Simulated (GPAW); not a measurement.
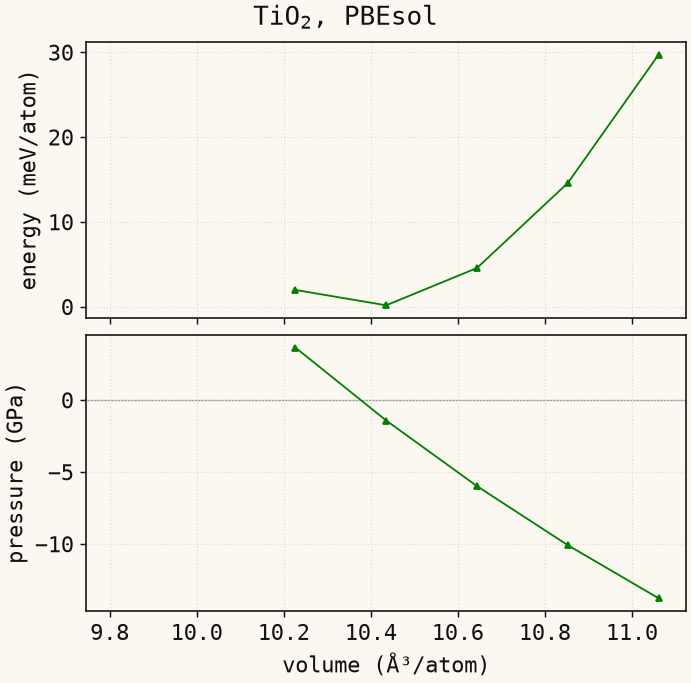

The plot gives the computed energy and pressure against volume for TiO₂, space group P4_2/mnm (No. 136).

Structure:
```yaml
crystal:
  lattice:
    - [4.59984, 0.00000, 0.00000]
    - [0.00000, 4.59984, 0.00000]
    - [0.00000, 0.00000, 2.95921]
  atoms:
    - { symbol: Ti, position: [0.00000, 0.00000, 0.50000] }
    - { symbol: Ti, position: [0.50000, 0.50000, 0.00000] }
    - { symbol: O, position: [0.30432, 0.30432, 0.50000] }
    - { symbol: O, position: [0.19568, 0.80432, 0.00000] }
    - { symbol: O, position: [0.80432, 0.19568, 0.00000] }
    - { symbol: O, position: [0.69568, 0.69568, 0.50000] }
```

Calculation (GPAW 26.7.0): PAW DFT in plane waves, on a grid or in atomic orbitals, no spin polarisation; energies at scaled volumes of the given cell, shape and fractions fixed, counted from the fit's minimum, third-order Birch-Murnaghan fit. Level: PBEsol.

- k mesh: 6×6×9
- occupations: Fermi–Dirac
- smearing width: 0.05 eV
- potentials: PAW data sets made by gpaw setup for the functional
- wave cutoff: 800 eV
- program settings: basis pw

The points at volume 9.81 Å³/atom and 10.02 Å³/atom are left out of the plot. What values does the calculation give there?

| volume (Å³/atom) | energy (meV/atom) | pressure (GPa) |
| --- | --- | --- |
| 9.81 | 27.47 | 15.57 |
| 10.02 | 10.84 | 9.29 |

Caveats: the atomic fractions, and in a volume scan the shape, are frozen while scaling, which makes layered, chain and framework solids too stiff.

The PBEsol equation of state behind this (6 atoms in its input) took 5.5 min (wall time) on 4 MPI ranks of Arm Neoverse V1. The host was shared with other jobs, which can slow a run.
